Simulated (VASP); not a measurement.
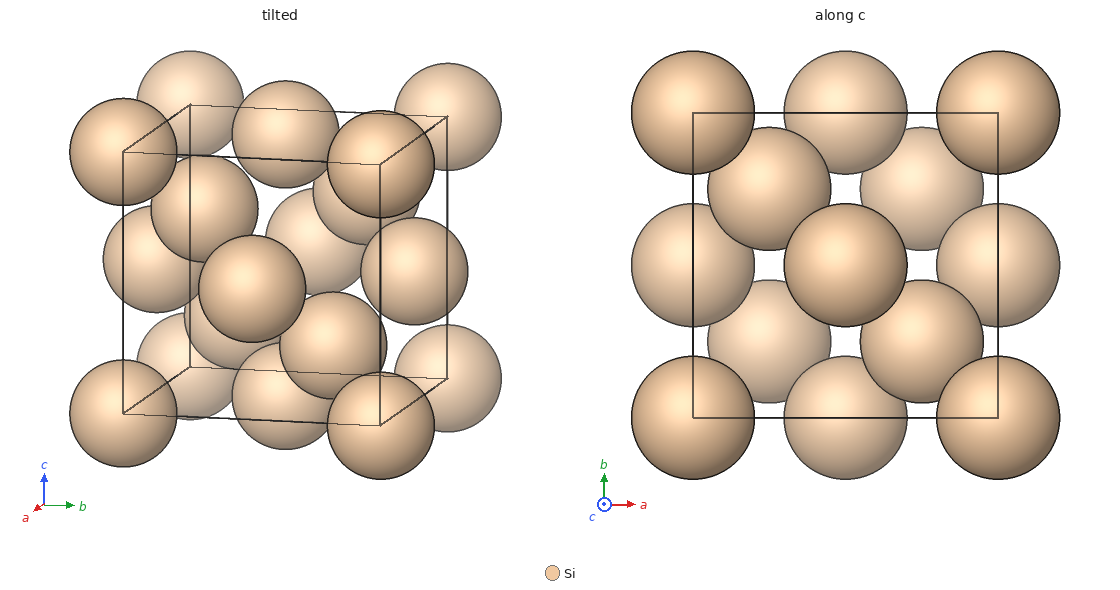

Si, diamond, space group Fd-3m (No. 227), a = 5.444 Å, b = 5.444 Å, c = 5.444 Å, α = 90.00°, β = 90.00°, γ = 90.00°. Structure drawing (space-filling), viewed slightly off an axis and along the c axis. The edges of the conventional unit cell are marked. The cell is a structure listed in the Materials Project.

One fixed geometry was run with a growing share of exact exchange in a hybrid functional. Alike in all runs: VASP 6.6.1; functional HSE(alpha, omega); VASP's PAW PBE potentials, release 64 (Si); cutoff 520 eV; k mesh 4 × 4 × 4 on the run's cell of 2 atoms; occupations fermi-dirac, width 0.05 eV; no spin polarisation; no spin-orbit coupling.

| share of exact exchange | gap (eV) | pressure (GPa) |
| --- | --- | --- |
| 0.05 | 0.83 | 1.5 |
| 0.10 | 0.96 | 1.1 |
| 0.15 | 1.09 | 0.8 |
| 0.20 | 1.22 | 0.4 |
| 0.25 | 1.36 | 0.0 |
| 0.30 | 1.50 | -0.3 |
| 0.40 | 1.78 | -1.0 |
| 0.50 | ? | ? |

Question: Fit a straight line to the gaps given and fill in the missing row.

Answer: The line is gap = 0.69 eV + 2.70 eV × share, which gives 2.04 eV at 0.50. The run gave 2.07 eV and a pressure of -1.7 GPa.

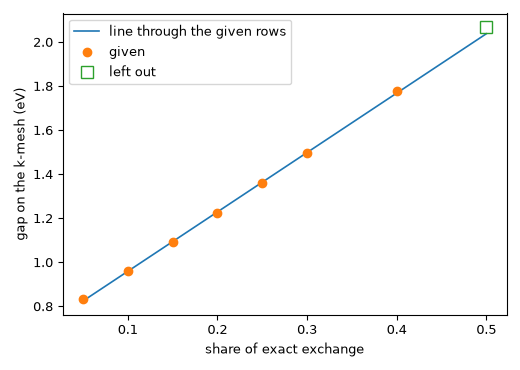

Gap against the share of exact exchange. Gaps are the least found among the computed k-points, which can miss the band edges.

Caveat: the k mesh is coarse (spacing up to 0.50 Å⁻¹), so the values aren't converged, least of all with exact exchange; the PAW data sets were made with another functional, which shifts forces and pressure a little.

Time and hardware: 8 timed runs behind this (HSE(alpha single point; inputs of 2 atoms) took 36 to 62 s of wall time each (median 49 s), on one MPI rank of Intel Xeon Platinum 8375C (Ice Lake). Launch command: `mpirun -np 1 vasp_std > vasp.out`. The hosts were shared with other jobs, which can slow a run.
